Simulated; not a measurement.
# Two runs on EuSe

System: EuSe (Fm-3m, 2 atoms in the cell).
Method of the first run: DFT, LDA+U, PAW with the program's default frozen-core files, scalar-relativistic, Ueff = 1 eV on Eu f, spin-polarised.

The structure derives from an entry of the Crystallography Open Database. Text and figures count atoms from 1; the logs count them from 0 in places.

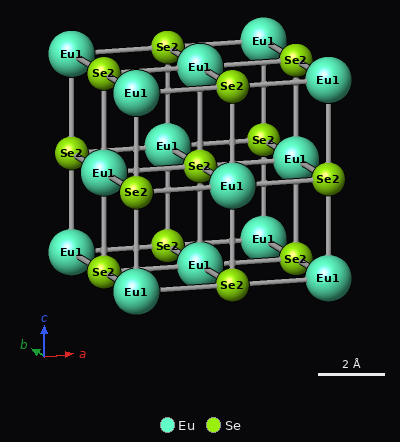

Fig. 1: The structure as given in the input (ball-and-stick view of the cell 4 times as large as that of the calculation, set on its symmetry axes, seen slightly off an axis; atoms are numbered from 1 in the order of the input). Near neighbours in the crystal (not all of them lie inside the picture): Eu has 6 Se at 3.10 Å; Se has 6 Eu at 3.10 Å.

## Input, the first run
```yaml
crystal:
  lattice:
    - [0.0, 3.0955, 3.0955]
    - [3.0955, 0.0, 3.0955]
    - [3.0955, 3.0955, 0.0]
  atoms:
    - { symbol: Eu, position: [0.0, 0.0, 0.0], spin: 7.0 }
    - { symbol: Se, position: [0.5, 0.5, 0.5] }
magnetization:
  spin_polarized: true
kpoints:
  mp_grid: { grid: [11, 11, 11] }
scf:
  occupations: { method: fermi_dirac, width: 0.05 }
hamiltonian:
  xc: lda
  pseudopotentials: { kind: paw }
  hubbard: { sites: [{ species: Eu, l: f, u_eff: 1 }] }
output:
  forces: true
  stress: true
  eigenvalues: true
  hubbard: { sites: [{ species: Eu, l: f }] }
  populations: true
```

Launched with:
```bash
dft run input.yaml --threads 1 --pin off --max-ram 3072MiB --backend cpu --events-out ev --progress --plain --runs-dir out
```

Hardware: 1 thread of Arm Neoverse V1, 24 GiB of memory available, shared host.

## Output, shortened to warnings, some set-up lines, iterations and results (the first run)
```
Basis set: ecut = 420 eV, 1211 PW (Γ)
Symmetry: 48 space group operations
k-points: 56 of 1331
Initial density: superposition of atomic densities (chi_scale 0.1, normalization cell)
[...]
SCF iter   1: F=—  HF=-13951.414613 eV  |F-HF|=—  |Δ(HF+E_count)|=         —  Δρ=2.70e-1 (↑2.70e-1 ↓1.99e-1)  dr2=2.97e0  dr2_m=2.98e1  M=7.000 μB ∫|m|=7.227 μB  β_m=1.00  …
SCF iter   2: F=—  HF=-13944.742295 eV  |F-HF|=—  |Δ(HF+E_count)|=    6.67e0  Δρ=1.95e-2 (↑1.93e-2 ↓1.95e-2)  dr2=1.81e-1  dr2_m=1.65e-1  M=6.988 μB ∫|m|=7.131 μB  β_m=1.00  …
SCF iter   3: F=—  HF=-13947.267458 eV  |F-HF|=—  |Δ(HF+E_count)|=    2.53e0  Δρ=1.48e-2 (↑1.48e-2 ↓5.33e-3)  dr2=1.70e-1  dr2_m=2.19e-2  M=7.000 μB ∫|m|=7.143 μB  β_m=1.00  …
SCF iter   4: F=—  HF=-13950.035869 eV  |F-HF|=—  |Δ(HF+E_count)|=    2.77e0  Δρ=4.17e-2 (↑4.17e-2 ↓3.14e-3)  dr2=8.50e-1  dr2_m=2.58e-1  M=6.860 μB ∫|m|=6.974 μB  β_m=0.30  …
SCF iter   5: F=—  HF=-13951.768448 eV  |F-HF|=—  |Δ(HF+E_count)|=    1.73e0  Δρ=5.47e-3 (↑5.47e-3 ↓4.22e-3)  dr2=3.39e-2  dr2_m=2.58e-3  M=6.999 μB ∫|m|=7.128 μB  β_m=1.00  …
[... 8 lines ...]
SCF iter  14: F=-13952.914478 eV  HF=-13952.914478 eV  |F-HF|=7.91e-9  |Δ(HF+E_count)|=   3.01e-8  Δρ=9.55e-6 (↑9.55e-6 ↓3.47e-6)  dr2=6.78e-8  dr2_m=1.17e-8  M=6.997 μB …
SCF iter  15: F=-13952.914478 eV  HF=-13952.914479 eV  |F-HF|=2.01e-8  |Δ(HF+E_count)|=   2.09e-8  Δρ=6.74e-6 (↑6.74e-6 ↓2.01e-6)  dr2=3.94e-8  dr2_m=4.95e-9  M=6.997 μB …
SCF iter  16: F=-13952.914478 eV  HF=-13952.914479 eV  |F-HF|=4.66e-7  |Δ(HF+E_count)|=   8.44e-8  Δρ=2.55e-5 (↑2.55e-5 ↓2.14e-6)  dr2=3.97e-7  dr2_m=7.81e-8  M=6.997 μB …
SCF iter  17: F=-13952.914479 eV  HF=-13952.914479 eV  |F-HF|=7.07e-9  |Δ(HF+E_count)|=   8.22e-8  Δρ=3.28e-6 (↑3.28e-6 ↓5.81e-7)  dr2=8.55e-9  dr2_m=1.21e-9  M=6.997 μB …
SCF 1 converged in 17 iterations: F = -13952.914479 eV  dr2 = 8.55e-9
SCF converged after 17 iterations
an eigenvalue changed by more than its tolerance at an iteration that met the thresholds in force, so the SCF went on 2 times, its first undamped step at iteration 15: the last check found none over its tolerance
Magnetization: 6.9968 μB (19.9984 up, 13.0016 down)
Absolute magnetization: 7.1107 μB (∫|ρ↑−ρ↓|, with the PAW one-centre terms)
Spin contamination: 0.0092 ħ² per cell (⟨S²⟩ above its minimum at these occupations)
Per-site moments (μB) at R_I (Å): [(6.825489806186867, 1.27689375), (-0.05282127525017635, 1.27689375)]
Free energy (F): -13952.914479 eV
Harris-Foulkes:  -13952.914479 eV  (|F-HF|=7.07e-9)
Internal energy: -13952.909719 eV  (E = F + TS)
E sigma→0 (E₀):  -13952.912099 eV
Entropy (-TS):   -0.004759 eV (-2.380 meV/atom)
Fermi energy:    10.065990 eV
--- Per-component energies (eV) ---
  E_band       = -387.492980
  E_kinetic    = 470.835825
  E_local      = -4424.564435  (includes V_loc(G=0)·N_el)
  E_nonlocal   = -107.390087
  E_hartree    = 1996.800783
  E_xc         = -279.620471
  E_vxc        = -301.453852  (∫ρ·V_xc dr)
  E_hubbard    = 0.061567  (on-site DFT+U / exact-exchange correction)
  E_vhub       = -3.334498  (the Hubbard potential's part of the band-sum identity)
  E_paw        = -8017.049931  (= ΣΔE_a)
  E_vpaw       = -15.184410  (= ΣTr[D̂ρ^β])
  E_aug_tail   = -0.000616  (compensation charges beyond the density's cutoff)
  E_ewald      = -3595.334603
  E_core_change = 3.352251  (= ΣΔE_core)
  E_smearing   = -0.004759  (= −TS)
  E_closure    = -0.000000  (closes the sum)
  Σ components = -13952.914479   (vs F -13952.914479, Δ=0.00e0)
--- Forces (eV/Å), atoms counted from 1 ---
  atom   1  Eu    -0.00000000     0.00000000    -0.00000000
  atom   2  Se    -0.00000000     0.00000000     0.00000000
  max |Σ_I F_I| component: 2.99e-30 eV/Å
--- Stress (GPa, compression-positive) ---
       -5.405649      -0.000000       0.000000
        0.000000      -5.405649       0.000000
       -0.000000       0.000000      -5.405649
  P = ⅓ Tr σ = -5.4056 GPa (-54.056 kbar)
Occupation matrices written to [file]
--- Löwdin populations: 2 sites ---
  site symbol       q [e]    m [muB]
     0     Eu     16.7271     7.0713
     1     Se     16.2424    -0.0833
  spilling = 0.000925 (of n_electrons = 33.000000)
--- Occupation matrices: 1 shell (run DFT+U table (all-electron-ortho-atomic); ε = 1.01e-3) ---
  Eu0 f_4F: site group Oh (m-3m)
  Eu0 f_4F up     Tr n = 6.8952  λ = 0.979 0.979 0.979 0.989 0.989 0.989 0.990  [3× z3 0.33 (T1u 1.00) T1u(1.00) | 4× z(x2-y2) 0.25 (T2u 0.75) T2u(0.75)]
[...]
```

For the second run the input was changed thus:
```diff
-  hubbard: { sites: [{ species: Eu, l: f, u_eff: 1 }] }
```

How does the second run compare with the first run?

The total energies belong to different models, so their difference says nothing on which is more stable or more accurate. The pressure goes from −5.41 to −6.04 GPa. The SCF takes 12 iterations against 17.

## Output, shortened to warnings, some set-up lines, iterations and results (the second run)
```
Basis set: ecut = 420 eV, 1211 PW (Γ)
Symmetry: 48 space group operations
k-points: 56 of 1331
Initial density: superposition of atomic densities (chi_scale 0.1, normalization cell)
[...]
SCF iter   1: F=—  HF=-13952.128983 eV  |F-HF|=—  |Δ(HF+E_count)|=         —  Δρ=4.16e-2 (↑4.16e-2 ↓2.00e-2)  dr2=7.70e-1  dr2_m=4.13e-1  M=6.835 μB ∫|m|=6.931 μB  β_m=0.30  …
SCF iter   2: F=—  HF=-13952.340525 eV  |F-HF|=—  |Δ(HF+E_count)|=   2.12e-1  Δρ=2.69e-2 (↑2.69e-2 ↓1.43e-2)  dr2=3.92e-1  dr2_m=1.79e-1  M=6.840 μB ∫|m|=6.938 μB  β_m=0.51  …
SCF iter   3: F=—  HF=-13952.715504 eV  |F-HF|=—  |Δ(HF+E_count)|=   3.75e-1  Δρ=1.50e-2 (↑1.50e-2 ↓4.53e-3)  dr2=1.44e-1  dr2_m=3.62e-2  M=6.894 μB ∫|m|=7.003 μB  β_m=0.66  …
SCF iter   4: F=—  HF=-13952.964751 eV  |F-HF|=—  |Δ(HF+E_count)|=   2.49e-1  Δρ=5.45e-3 (↑5.45e-3 ↓2.85e-3)  dr2=5.41e-2  dr2_m=2.10e-3  M=6.957 μB ∫|m|=7.073 μB  β_m=0.83  …
SCF iter   5: F=—  HF=-13952.988379 eV  |F-HF|=—  |Δ(HF+E_count)|=   2.36e-2  Δρ=1.18e-3 (↑1.12e-3 ↓1.18e-3)  dr2=6.88e-3  dr2_m=1.64e-5  M=6.988 μB ∫|m|=7.103 μB  β_m=0.79  …
SCF iter   6: F=—  HF=-13952.986061 eV  |F-HF|=—  |Δ(HF+E_count)|=   2.32e-3  Δρ=9.22e-4 (↑9.22e-4 ↓7.76e-4)  dr2=1.78e-3  dr2_m=5.17e-5  M=6.986 μB ∫|m|=7.099 μB  β_m=0.89  …
SCF iter   7: F=—  HF=-13952.986798 eV  |F-HF|=—  |Δ(HF+E_count)|=   7.37e-4  Δρ=2.59e-4 (↑2.22e-4 ↓2.59e-4)  dr2=2.48e-4  dr2_m=1.46e-6  M=6.981 μB ∫|m|=7.094 μB  β_m=0.95  …
SCF iter   8: F=—  HF=-13952.986780 eV  |F-HF|=—  |Δ(HF+E_count)|=   1.81e-5  Δρ=1.71e-4 (↑1.71e-4 ↓5.56e-5)  dr2=1.98e-5  dr2_m=4.10e-6  M=6.981 μB ∫|m|=7.094 μB  β_m=0.97  …
SCF iter   9: F=—  HF=-13952.986798 eV  |F-HF|=—  |Δ(HF+E_count)|=   1.82e-5  Δρ=3.64e-5 (↑3.64e-5 ↓9.47e-6)  dr2=1.03e-6  dr2_m=1.51e-7  M=6.981 μB ∫|m|=7.094 μB  β_m=0.99  …
SCF iter  10: F=—  HF=-13952.986800 eV  |F-HF|=—  |Δ(HF+E_count)|=   1.74e-6  Δρ=7.80e-6 (↑7.80e-6 ↓2.88e-6)  dr2=5.24e-8  dr2_m=5.88e-9  M=6.981 μB ∫|m|=7.094 μB  β_m=0.99  …
SCF iter  11: F=—  HF=-13952.986800 eV  |F-HF|=—  |Δ(HF+E_count)|=   4.92e-9  Δρ=5.01e-6 (↑5.01e-6 ↓4.58e-7)  dr2=1.42e-8  dr2_m=3.26e-9  M=6.981 μB ∫|m|=7.094 μB  β_m=1.00  …
SCF iter  12: F=-13952.986800 eV  HF=-13952.986800 eV  |F-HF|=1.74e-8  |Δ(HF+E_count)|=   2.50e-8  Δρ=5.61e-6 (↑5.61e-6 ↓3.37e-7)  dr2=1.77e-8  dr2_m=4.10e-9  M=6.981 μB …
SCF 1 converged in 12 iterations: F = -13952.986800 eV  dr2 = 1.77e-8
SCF converged after 12 iterations
Magnetization: 6.9807 μB (19.9903 up, 13.0097 down)
Absolute magnetization: 7.0893 μB (∫|ρ↑−ρ↓|, with the PAW one-centre terms)
Spin contamination: 0.0093 ħ² per cell (⟨S²⟩ above its minimum at these occupations)
Per-site moments (μB) at R_I (Å): [(6.793561411454983, 1.27689375), (-0.04966459115239501, 1.27689375)]
Free energy (F): -13952.986800 eV
Harris-Foulkes:  -13952.986800 eV  (|F-HF|=1.74e-8)
Internal energy: -13952.976439 eV  (E = F + TS)
E sigma→0 (E₀):  -13952.981619 eV
Entropy (-TS):   -0.010361 eV (-5.181 meV/atom)
Fermi energy:    10.241046 eV
--- Per-component energies (eV) ---
  E_band       = -386.903455
  E_kinetic    = 471.302578
  E_local      = -4420.393199  (includes V_loc(G=0)·N_el)
  E_nonlocal   = -109.810249
  E_hartree    = 1993.590587
  E_xc         = -279.973508
  E_vxc        = -301.898453  (∫ρ·V_xc dr)
  E_paw        = -8015.709679  (= ΣΔE_a)
  E_vpaw       = -13.277815  (= ΣTr[D̂ρ^β])
  E_aug_tail   = -0.000616  (compensation charges beyond the density's cutoff)
  E_ewald      = -3595.334603
  E_core_change = 3.352251  (= ΣΔE_core)
  E_smearing   = -0.010361  (= −TS)
  E_closure    = -0.000000  (closes the sum)
  Σ components = -13952.986800   (vs F -13952.986800, Δ=0.00e0)
--- Forces (eV/Å), atoms counted from 1 ---
  atom   1  Eu    -0.00000000     0.00000000    -0.00000000
  atom   2  Se    -0.00000000     0.00000000     0.00000000
  max |Σ_I F_I| component: 2.70e-30 eV/Å
--- Stress (GPa, compression-positive) ---
       -6.039085       0.000000       0.000000
        0.000000      -6.039085      -0.000000
       -0.000000       0.000000      -6.039085
  P = ⅓ Tr σ = -6.0391 GPa (-60.391 kbar)
--- Löwdin populations: 2 sites ---
  site symbol       q [e]    m [muB]
     0     Eu     16.7348     7.0517
     1     Se     16.2335    -0.0809
  spilling = 0.000959 (of n_electrons = 33.000000)
--- Occupation matrices: 1 shell (Löwdin-built; ε = 2.00e-2, provisional) ---
  Eu0 f_4F: site group Oh (m-3m)
  Eu0 f_4F up     Tr n = 6.8575  λ = 0.972 0.972 0.972 0.985 0.985 0.985 0.986  [7× z3 0.14 (T1u 0.43) T1u(0.43)]
  Eu0 f_4F dn     Tr n = 0.0285  λ = 0.000 0.003 0.003 0.003 0.007 0.007 0.007  [7× z3 0.14 (T1u 0.43) T1u(0.43)]
  Tr n, λ and their labels are of the run-group-symmetrised matrices; stabiliser: 48 of 96 elements of G0×{1,Θ} (closed), max defect 4.2e-15 at τ = 4.2e-3
```

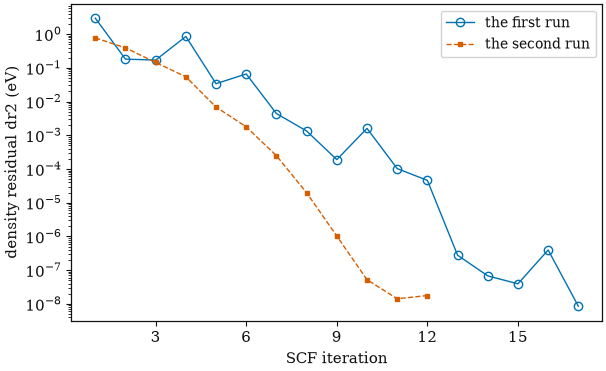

Fig. 2: Convergence of the two runs: density residual dr2 against the SCF iteration. The first run takes 17 iterations in all, and the second run takes 12.

## The two runs side by side

```tsv
quantity	the first run	the second run
outcome	converged	converged
free energy per atom (eV)	−6976.4572	−6976.4934
energy per atom, smearing taken to zero (eV)	−6976.4560	−6976.4908
net moment of the cell (μB)	7.00	6.98
absolute moment of the cell (μB)	7.11	7.09
pressure (GPa)	−5.41	−6.04
largest force (eV/Å)	0.000	0.000
SCF iterations	17	12
irreducible k-points	56	56
plane waves at Γ	1211	1211
wall time (shared host)	22 s	18 s
```

For the first run: DFT+U on an f shell has many self-consistent states, and spin–orbit coupling is left out here. The cell is under a tension of 5.4 GPa at this level, so it is not at its equilibrium volume. For the second run: The cell is under a tension of 6.0 GPa at this level, so it is not at its equilibrium volume.
